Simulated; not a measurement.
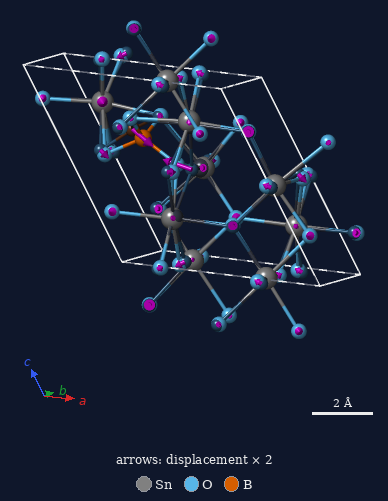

A relaxation of a defect cell of composition Sn₈BO₁₆ (cell charge +2). The starting structure is drawn faded, the final one solid; purple arrows show the displacements, magnified 2 times.

Style: ball-and-stick. Shown: the cell of the calculation (origin shifted), from a free direction.

Case: B interstitial, charge +2, atoms relaxed at the host's cell.

The calculation used DFT PBE, scalar-relativistic, plane waves, PAW. Settings: plane-wave cutoff 420 eV; k-point mesh 3 × 3 × 3; occupations gaussian; smearing width 0.01 eV; collinear spin; atoms relaxed in a fixed cell; force threshold 0.025 eV/Å; at most 45 steps.

What did the optimiser do to the structure, and how much energy did it gain?

Answer. Over 8 accepted moves (9 points after the start) the energy falls by 0.720 eV per cell of the calculation. The largest force component goes from 1.1 to 0.015 eV/Å. 1 step only repeated the SCF at the same geometry. The largest move is that of an O atom, 0.57 Å roughly along [−3 1 1]. By element the largest moves are O 0.57 Å, B 0.48 Å, Sn 0.25 Å. The cell stays as it was. Some distances before and after: B–O 2.537 → 1.509 Å, O–Sn 2.127 → 2.307 Å, O–Sn 2.053 → 2.226 Å, O–Sn 2.339 → 2.186 Å. New near contacts form: B–O (2.54 → 1.51 Å). Bond angles that change, for instance: Sn–O–B 107.3° → 126.4°, Sn–O–B 111.6° → 94.1°, Sn–O–B 105.3° → 89.4°. The program noted that the starting moments weren't kept. Cost: 8.5 min on 4 threads of Arm Neoverse V2, on a shared host, peak memory 1.6 GiB.

Limits of the set-up: the periodic images lie only 6.8 Å apart, so the values are limited by the cell's size; the cell is charged, on a uniform background, and energies carry no finite-size correction.
